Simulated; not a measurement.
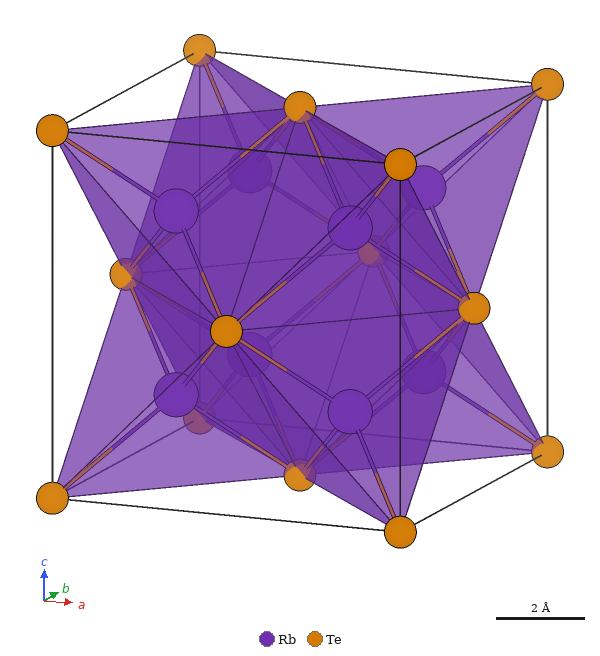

Reference structure: solid Rb2Te (set up in Fm-3m). The picture is a polyhedral view of the conventional cell (4 times the calculation's cell), seen slightly off an axis. Lengths and directions refer to the drawn axes.

The calculation used an electronic-structure code, DFT PBE, scalar-relativistic, plane waves, PAW. Settings: plane-wave cutoff 420 eV; occupations gaussian; smearing width 0.02 eV; no spin polarisation. The k-mesh is chosen for each cell (6×6×6, 8×8×8).

Change: The crystal is put under a hydrostatic pressure of 40 GPa. Cell and atoms are relaxed at that pressure.

Input file:
```yaml
crystal:
  lattice:
    - [0.0, 3.5026560193, 3.5026560193]
    - [3.5026560193, 0.0, 3.5026560193]
    - [3.5026560193, 3.5026560193, 0.0]
  atoms:
    - { symbol: Rb, position: [0.25, 0.25, 0.25] }
    - { symbol: Rb, position: [0.75, 0.75, 0.75] }
    - { symbol: Te, position: [0.0, 0.0, 0.0] }
basis:
  ecutwfc: 420
kpoints:
  mp_grid: { grid: [8, 8, 8] }
hamiltonian:
  xc: pbe
scf:
  occupations: { method: gaussian, width: 0.02 }
output:
  forces: true
  stress: true
  eigenvalues: true
relax:
  adjacent_minimum: "off"
  f_tol: 0.008
  max_steps: 50
  cell: { stress_tol: 0.08, p_target: 40.0 }
```

Launched with:
```bash
dft run input.yaml --threads 1 --pin off --max-ram 1331MiB --backend cpu --events-out ev --progress --plain --runs-dir out
```

Q: What is the effect?

A: The volume changes by −51.5 %, with a = b = c 8.602 → 6.756 Å (−21.5 %). The atoms keep their places relative to the cell (all moves are under 0.005 Å). Some distances before and after: Rb–Te 3.725 → 2.926 Å. The space group stays Fm-3m (No. 225). The energy rises by 1807 meV per atom. (The two runs use different k-meshes.) Pressure: 0.0 GPa before, 40.0 GPa after. The gap on the k-mesh: 1.89 eV before, 1.92 eV after.

Drawn alike, the variant:

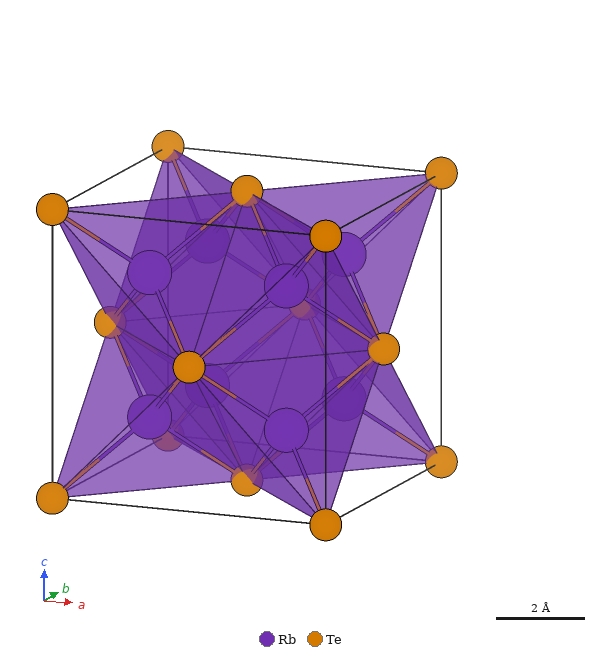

One of the runs behind this (3 atoms in its input), took 19 s of wall time on one thread (processor not recorded). The program was a development build.
